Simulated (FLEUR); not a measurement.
## A series of single points on Ti

System: Ti (P6/mmm, 3 atoms in the cell).
Method: Kohn-Sham DFT of a periodic cell, LDA, all-electron, no spin polarisation (FLEUR MaX-R8.1 (later development tree)).

The 5 runs differ only in the geometry, by an even scaling of the cell at fixed fractional positions. The structure derives from a Materials Project entry.

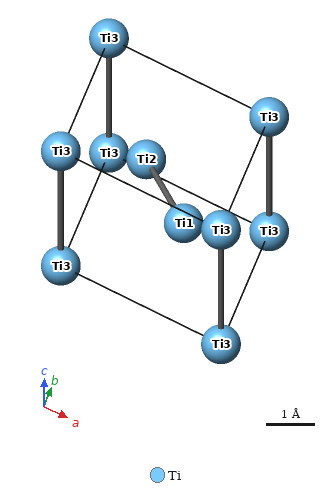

Figure 1. The structure of run 3 (ball-and-stick view of the cell of the calculation, seen at an oblique angle; atoms are numbered from 1 in the order of the input).

**Input of run 3**
```
<?xml version="1.0" encoding="UTF-8" standalone="no"?>
<fleurInput fleurInputVersion="0.39">
   <comment>
      Ti                                                                                                  
   </comment>
   <calculationSetup>
      <cutoffs Kmax="4.38" Gmax="13.6" GmaxXC="13.6" numbands="0"/>
      <scfLoop itmax="60" minDistance="0.00001" maxIterBroyd="15" imix="Anderson" alpha="0.05" precondParam="0.0" spinf="2.0" sdNocoIR="T"/>
      <coreElectrons ctail="T" frcor="F" kcrel="0" coretail_lmax="0"/>
      <xcFunctional name="vwn" relativisticCorrections="F"/>
      <magnetism jspins="1"/>
      <soc l_soc="F" theta="0.0" phi="0.0" spav="F"/>
      <expertModes spex="0" secvar="F"/>
      <geometryOptimization l_f="F" forcealpha="1.0" forcemix="BFGS" epsdisp="0.00001" epsforce="0.00001"/>
      <ldaU l_linMix="F" mixParam="0.05" spinf="1.0"/>
   </calculationSetup>
   <cell>
      <bzIntegration valenceElectrons="36.0" mode="hist" fermiSmearingEnergy="0.00183747">
         <kPointListSelection listName="default-1"/>
         <!-- k-points included here -->
         <xi:include xmlns:xi="http://www.w3.org/2001/XInclude" href="kpts.xml"> </xi:include>
      </bzIntegration>
      <!-- symmetry operations included here -->
      <xi:include xmlns:xi="http://www.w3.org/2001/XInclude" href="sym.xml"> </xi:include>
      <bulkLattice scale="1.0000000000">
         <bravaisMatrix>
            <row-1>    8.6310875382253194     0.0000000000000000     0.0000000000000000</row-1>
            <row-2>   -4.3155437691126597     7.4747410703805031     0.0000000000000000</row-2>
            <row-3>    0.0000000000000000     0.0000000000000000     5.3408276315200558</row-3>
         </bravaisMatrix>
      </bulkLattice>
   </cell>
   <atomSpecies>
      <species name="Titanium (Ti)" element="Ti" atomicNumber="22">
         <mtSphere radius="2.24" gridPoints="763" logIncrement="0.016"/>
         <atomicCutoffs lmax="9" lnonsphr="7"/>
         <electronConfig flipSpins="F">
            <coreConfig>(1s1/2) (2s1/2) (2p1/2) (2p3/2)</coreConfig>
            <valenceConfig>(3s1/2) (3p1/2) (3p3/2) (4s1/2) (3d3/2) (3d5/2)</valenceConfig>
            <stateOccupation state="(3d3/2)" spinUp="0.400000" spinDown="0.400000"/>
            <stateOccupation state="(3d5/2)" spinUp="0.600000" spinDown="0.600000"/>
         </electronConfig>
         <energyParameters s="4" p="4" d="3" f="4"/>
         <lo type="SCLO" l="0" n="3" eDeriv="0"/>
         <lo type="SCLO" l="1" n="3" eDeriv="0"/>
         <lo type="SCLO" l="1" n="3" eDeriv="1"/>
         <lo type="SCLO" l="2" n="3" eDeriv="2"/>
         <lo type="SCLO" l="3" n="4" eDeriv="2"/>
      </species>
   </atomSpecies>
   <atomGroups>
      <atomGroup species="Titanium (Ti)">
         <relPos label="                   1">-1.000/3.000 1.000/3.000 1.000/2.000</relPos>
         <relPos label="                   2">1.000/3.000 -1.000/3.000 1.000/2.000</relPos>
         <force calculate="T" relaxXYZ="TTT"/>
      </atomGroup>
      <atomGroup species="Titanium (Ti)">
         <relPos label="                   3">.0000000000 .0000000000 .0000000000</relPos>
         <force calculate="T" relaxXYZ="TTT"/>
      </atomGroup>
   </atomGroups>
   <output dos="F" band="F" slice="F">
      <checks vchk="F" cdinf="F"/>
      <bandDOS minEnergy="-.5*Htr" maxEnergy="0.5*Htr" sigma="0.015" storeEVData="T"/>
      <vacuumDOS vacdos="F" integ="F" star="F" nstars="0" locx1="0.0" locy1="0.0" locx2="0.0" locy2="0.0" nstm="0" tworkf="0.0"/>
      <unfoldingBand unfoldBand="F" supercellX="1" supercellY="1" supercellZ="1"/>
      <plotting iplot="0" polar="F">
         <plot TwoD="T" vec1="  1.0  0.0  0.0" vec2="  0.0  1.0  0.0" vec3="  0.0  0.0  1.0" zero="  0.0  0.0  0.0" file="plot"/>
      </plotting>
      <chargeDensitySlicing numkpt="0" minEigenval="0.0" maxEigenval="0.0" nnne="0" pallst="F"/>
      <specialOutput eonly="F"/>
      <moessbauerParams electricFieldGradient="T" isomerShift="T" coreHyperfine="T" valenceHyperfine="T"/>
      <magneticCircularDichroism mcd="F" energyLo="-10.0" energyUp="0.0"/>
   </output>
  <!-- We include the file relax.xml here to enable relaxations (see documentation) -->
  <xi:include xmlns:xi="http://www.w3.org/2001/XInclude" href="relax.xml"> <xi:fallback/> </xi:include>
</fleurInput>
```

Command:
```bash
inpgen -f crystal.txt -profile fastHighL; fleur_MPI
```

Run 4 has the same physical settings and fractional positions; its lattice vectors (Å) are:
```
   4.627479    0.000000    0.000000
  -2.313739    4.007514    0.000000
   0.000000    0.000000    2.863436
```

**Results, with one run withheld**

```tsv
run	volume per atom (Å³)	free energy per atom, from the lowest run given (meV)
1	15.999	0.00
2	16.339	5.47
3	17.020	31.15
4	17.701	?
5	18.041	100.10
```

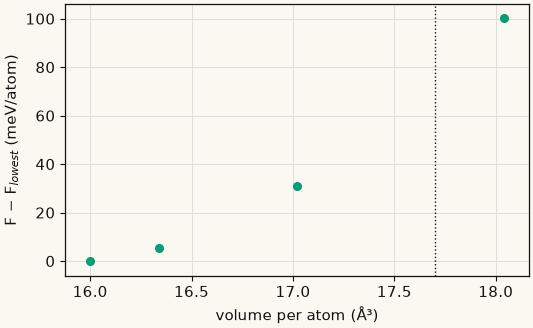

Figure 2. Free energy per atom of the runs given; the dotted line marks run 4.

Fit the runs given and predict run 4.

A quadratic polynomial in V^(−2/3) (the Birch–Murnaghan form), fitted to the 4 runs given, misses them by at most 0.05 meV per atom. With x = V^(−2/3) − 0.15233 Å⁻², it reads F = 21.711 − 7212.9 x + 5.8367e+05 x² (meV per atom). At run 4 it gives 73.66 meV per atom, and the run itself gives 73.58. The fit has no minimum inside this range.

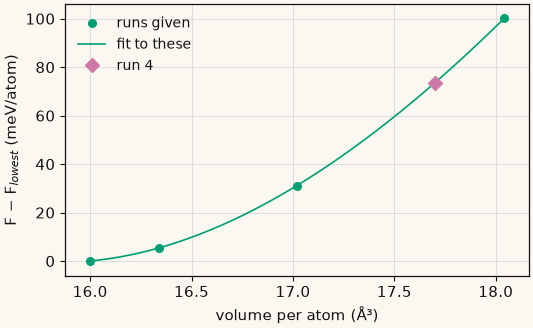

Figure 3. The fit and the withheld run.

**Output (run 4)**
```
Welcome to FLEUR        (www.flapw.de)
      MaX-Release 8.1          (www.max-centre.eu)

 ========== k-point set info ==========
 Selected k-point list: default-1
 k-point list type: mesh
 7 x 7 x 9
 Number of k points: 40

 ------------Calculation Setup---------------------------
 Number of MPI-tasks      :            1
 Number of PE/node        :            1
 Number of OMP-threads    :            1
 Most efficient MPI parallelization for:
           1           2           4           5           8          10          20          40
 Additional eigenvalue parallelization possible
 Number of basis functions:          621
 Approximate size of matrices (H+S) per k-point:         0.006 GB
 --------------------------------------------------------

 Iteration:     1   Distance:       8.13846591 me/bohr^3

 Iteration:     2   Distance:       6.86218416 me/bohr^3

 Iteration:     3   Distance:       4.63798218 me/bohr^3

 Iteration:     4   Distance:       2.69160464 me/bohr^3

 Iteration:     5   Distance:       2.24865156 me/bohr^3

 Iteration:     6   Distance:       0.84508364 me/bohr^3

 Iteration:     7   Distance:       1.02200689 me/bohr^3

 Iteration:     8   Distance:       0.55633315 me/bohr^3

 Iteration:     9   Distance:       0.12195440 me/bohr^3

 Iteration:    10   Distance:       0.01954195 me/bohr^3

 Iteration:    11   Distance:       0.01323649 me/bohr^3

 Iteration:    12   Distance:       0.00624548 me/bohr^3

 Iteration:    13   Distance:       0.00310104 me/bohr^3

 Iteration:    14   Distance:       0.00029939 me/bohr^3

 Iteration:    15   Distance:       0.00036186 me/bohr^3

 Iteration:    16   Distance:       0.00019560 me/bohr^3

 Iteration:    17   Distance:       0.00015677 me/bohr^3

 Iteration:    18   Distance:       0.00005940 me/bohr^3

 Iteration:    19   Distance:       0.00001413 me/bohr^3

 Iteration:    20   Distance:       0.00000183 me/bohr^3

 ********************************************************************
 Run finished successfully
 Stop message:
   all done
 ********************************************************************
```

Run times: 5 timed runs behind this (LDA equation of state; inputs of 3 atoms) took 78 to 94 s of wall time each (median 87 s), on one thread of Arm Neoverse V1. The hosts were shared with other jobs, which can slow a run.
